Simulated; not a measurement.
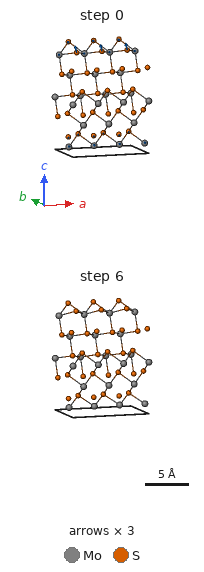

The structure of a slab of composition MoS2 (cut from the R3m phase) before (top) and after (bottom) a relaxation, at one scale. The blue arrows give the displacements, 3 times their true length.

Style: ball-and-stick. Shown: the 3 × 1 repeat of the cell, outlined in the plane, without the vacuum (origin shifted), slightly off an axis.

Case: (0 1 2) slab, atoms relaxed. The slab is the (0 1 2) face of MoS2.

Method: DFT PBEsol, scalar-relativistic, plane waves, PAW. Settings: plane-wave cutoff 420 eV; k-point mesh 8 × 4 × 1; occupations gaussian; smearing width 0.05 eV; no spin polarisation; dipole correction; atoms relaxed in a fixed cell; force threshold 0.02 eV/Å; at most 60 steps.

Summarise the run.

Answer. An S atom moves most relative to the layer's centre: 0.34 Å at 37° to the normal (+c side). Largest moves by element: S 0.34 Å, Mo 0.11 Å. The cell doesn't change. Near-neighbour distances that change, for instance: Mo–Mo 3.143 → 3.052 Å, Mo–S 2.392 → 2.348 Å, Mo–S 2.392 → 2.426 Å, Mo–S 2.392 → 2.371 Å. Among the angles between lasting bonds that change: S–Mo–S 135.4° → 141.8°, S–Mo–S 82.1° → 87.5°, S–Mo–S 135.4° → 130.6°. Over 6 geometry steps the energy falls by 0.171 eV per cell of the calculation. Largest force component: 1.6 eV/Å at the start, 0.013 eV/Å at the end.

Timing: the PBEsol relaxation behind this (15 atoms in its input) took 6.2 min on 2 threads of Intel Xeon at 2.7 GHz, with a peak memory of 1.2 GiB. Launch command: `dft run input.yaml --threads 2 --pin off --max-ram 5120MiB --backend cpu --events-out ev --progress --plain --runs-dir out`. The host was shared with other jobs. The program was a development build.
